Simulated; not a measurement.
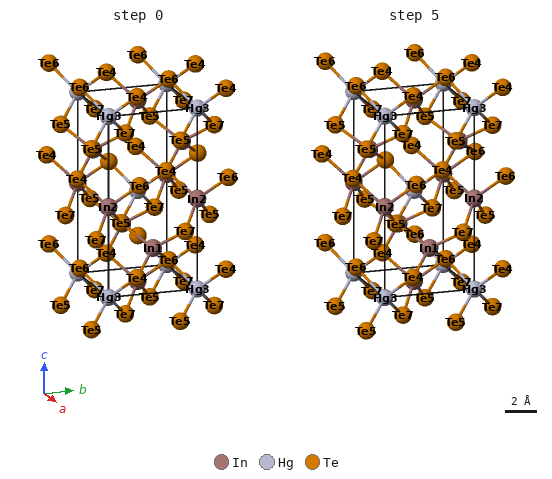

The structure of crystalline In₂HgTe₄ (set up in I-4) before (left) and after (right) a relaxation, at one scale.

Style: ball-and-stick. Shown: the conventional cell (2 times the calculation's cell), slightly off an axis. Lengths and directions refer to the drawn axes.

Level of theory: DFT PBEsol, scalar-relativistic, plane waves, PAW.

The input:
```yaml
crystal:
  lattice:
    - [-3.093, 3.093, 6.185]
    - [3.093, -3.093, 6.185]
    - [3.093, 3.093, -6.185]
  atoms:
    - { symbol: In, position: [0.75, 0.25, 0.5] }
    - { symbol: In, position: [0.5, 0.5, 0.0] }
    - { symbol: Hg, position: [0.0, 0.0, 0.0] }
    - { symbol: Te, position: [0.365, 0.405, 0.5] }
    - { symbol: Te, position: [0.595, 0.095, 0.96] }
    - { symbol: Te, position: [0.905, 0.865, 0.5] }
    - { symbol: Te, position: [0.135, 0.635, 0.04] }
basis:
  ecutwfc: 420
kpoints:
  mp_grid: { grid: [6, 6, 6] }
hamiltonian:
  xc: pbesol
scf:
  occupations: { method: gaussian, width: 0.02 }
output:
  forces: true
  stress: true
  eigenvalues: true
  write_density: true
  write_potential: true
  elf: true
  volumetric_format: npy
relax:
  adjacent_minimum: "off"
  f_tol: 0.005
  max_steps: 80
  cell: { stress_tol: 0.05 }
```

Run as
```bash
dft run input.yaml --threads 2 --pin off --max-ram 5120MiB --backend cpu --events-out ev --progress --plain --runs-dir out
```

Describe what moved and what it gained.

After 4 accepted moves (5 points after the start) the energy has fallen by 0.144 eV per cell of the calculation. The largest force component goes from 0.36 to 0.00022 eV/Å. Pressure: 2.41 GPa at the start and 0.00 GPa at the end. At 1 point the geometry stayed and the basis and grid were re-selected for the new cell (energy shift of 0.8 meV per cell of the calculation at most each time). The largest moves relative to the cell, 0.11 Å, are those of Te4, Te5, Te6 and Te7. Te7 goes along [2 3 −1]. In and Hg stay in place. The drawn cell changes as follows: a = b 6.186 → 6.231 Å (+0.7 %), c 12.370 → 12.405 Å (+0.3 %); the volume changes by +1.7 %. Some distances before and after: Hg3–Te4 2.757 → 2.826 Å, In1–Te4 2.757 → 2.820 Å, In2–Te4 2.757 → 2.805 Å. Among the angles between lasting bonds that change: Te4–In1–Te6 117.9° → 122.0°, In1–Te4–Hg3 105.0° → 102.3°, In1–Te4–In2 105.0° → 102.8°. The space group stays I-4 (No. 82).

Timing: a run of the PBEsol cell relaxation behind this (7 atoms in its input) took 3.8 min of wall time on 2 threads of Arm Neoverse V1, with a peak memory of 0.82 GiB. The host was shared, and the program was a development build.
